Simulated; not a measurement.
Cell and atoms:

```yaml
crystal:
  lattice:
    - [5.96892, 0.00000, 0.00000]
    - [0.00000, 5.96892, 0.00000]
    - [0.00000, 0.00000, 5.96892]
  atoms:
    - { symbol: Al, position: [0.25000, 0.75000, 0.75000] }
    - { symbol: Al, position: [0.25000, 0.25000, 0.75000] }
    - { symbol: Au, position: [0.00000, 0.00000, 0.00000] }
    - { symbol: Al, position: [0.25000, 0.25000, 0.25000] }
    - { symbol: Al, position: [0.25000, 0.75000, 0.25000] }
    - { symbol: Au, position: [0.00000, 0.50000, 0.50000] }
    - { symbol: Al, position: [0.75000, 0.75000, 0.25000] }
    - { symbol: Al, position: [0.75000, 0.25000, 0.25000] }
    - { symbol: Au, position: [0.50000, 0.00000, 0.50000] }
    - { symbol: Al, position: [0.75000, 0.25000, 0.75000] }
    - { symbol: Al, position: [0.75000, 0.75000, 0.75000] }
    - { symbol: Au, position: [0.50000, 0.50000, 0.00000] }
```

> Give a crystallographic description of this input.

It has the composition Al₂Au. Space group: Fm-3m (No. 225). Lattice: face-centred cubic. It adopts the structure known as fluorite (CaF₂ type). Content of the cell: 8 Al, 4 Au (Z = 4). The neighbours of Al are four Au in a tetrahedral arrangement at 2.58 Å. Au bonds to eight Al in a cubic arrangement at 2.58 Å. The bonds build a three-dimensional framework.

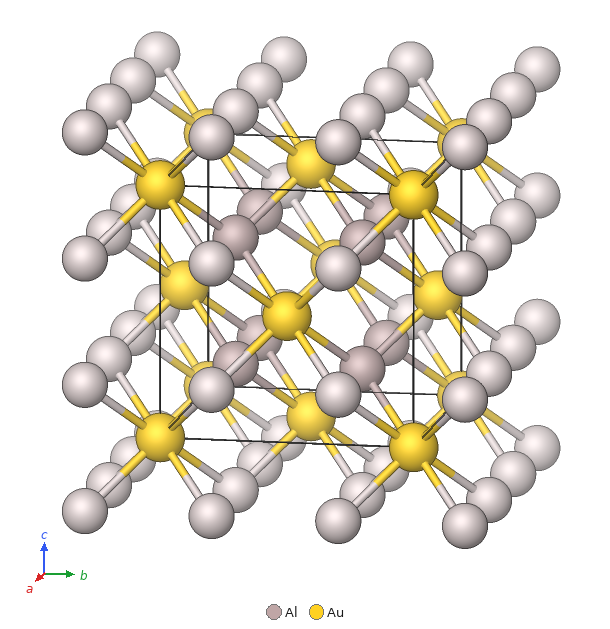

Crystal structure, ball-and-stick style, seen slightly off an axis. The conventional unit cell is outlined; an atom on or near a face, edge or corner is repeated at each equivalent position. Every bond is drawn to its end, so some atoms lie outside the box, in fainter colours.

The structure was taken from a structure as deposited in the Crystallography Open Database. The cell was then strained or its atoms displaced on purpose. The program was used for an electronic-structure calculation on it.

At this level of theory the run's own cell isn't at rest (compressed, at 5 GPa), so its distances can differ from those at equilibrium, the more so the softer the solid.

Time and hardware: the PBE single point behind this (3 atoms in its input) took 2.4 s (wall time) on one thread (processor not recorded). Launch command: `dft run input.yaml --threads 1 --pin off --max-ram 1331MiB --backend cpu --events-out ev --progress --plain --runs-dir out`. The program was a development build.
